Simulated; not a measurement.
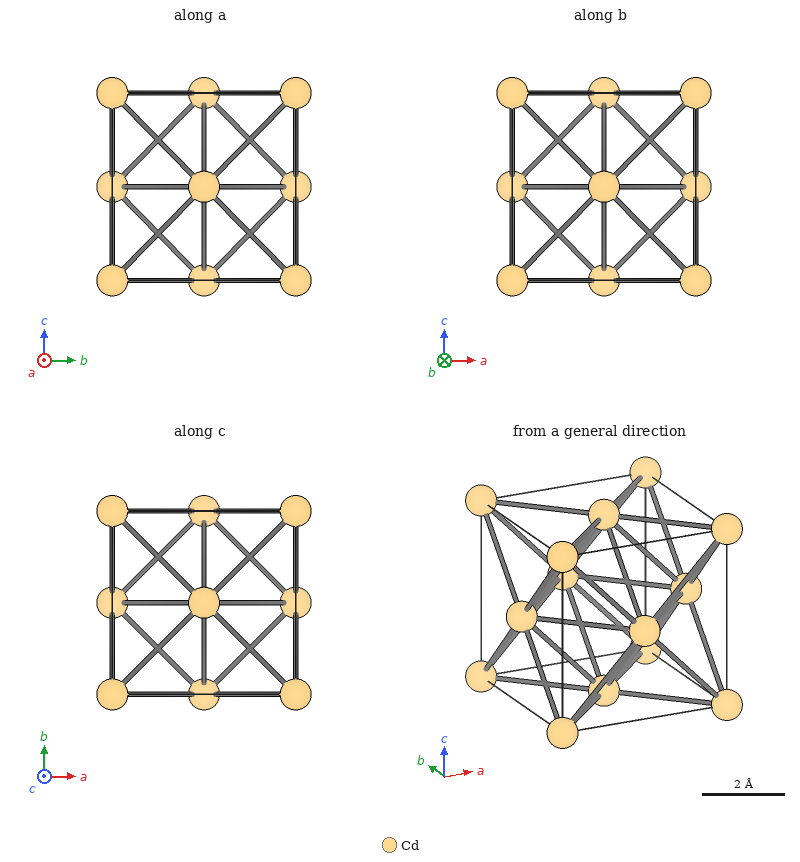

Crystal structure, ball-and-stick style, seen along the a axis, along the b axis, along the c axis and from a general direction. The edges of the drawn cell (a repeat of the simulation cell) are marked.

The box has a = 4.48 Å, b = 4.48 Å, c = 4.57 Å, α = 90.00°, β = 90.00°, γ = 90.00°.

Contacts drawn as bonds: Cd–Cd up to 3.51 Å (cut-off distances).

### How many atoms does the cell contain?

4 (cadmium), counting shared atoms by their share.

### What is the topology of the bonding, in broad terms?

The bonds build a three-dimensional framework.

### Which higher symmetry does the arrangement come close to?

Strictly the space group is I4/mmm (No. 139, within 0.01 Å). It is a distorted form of a face-centred cubic structure, space group Fm-3m (No. 225) within 0.25 Å: face-centred cubic (Cu type).

The structure comes from a structure based on an entry of the Materials Project. Relaxation method: unnamed code, DFT PBE, scalar-relativistic, plane waves, PAW.

The PBE cell relaxation behind this needed 25 s on 2 threads of Arm Neoverse V2, with a peak memory of 0.4 GiB. Command: `dft run input.yaml --threads 2 --pin off --max-ram 5120MiB --backend cpu --events-out ev --progress --plain --runs-dir out`. The host was shared, so the time is rough. The program was a development build.
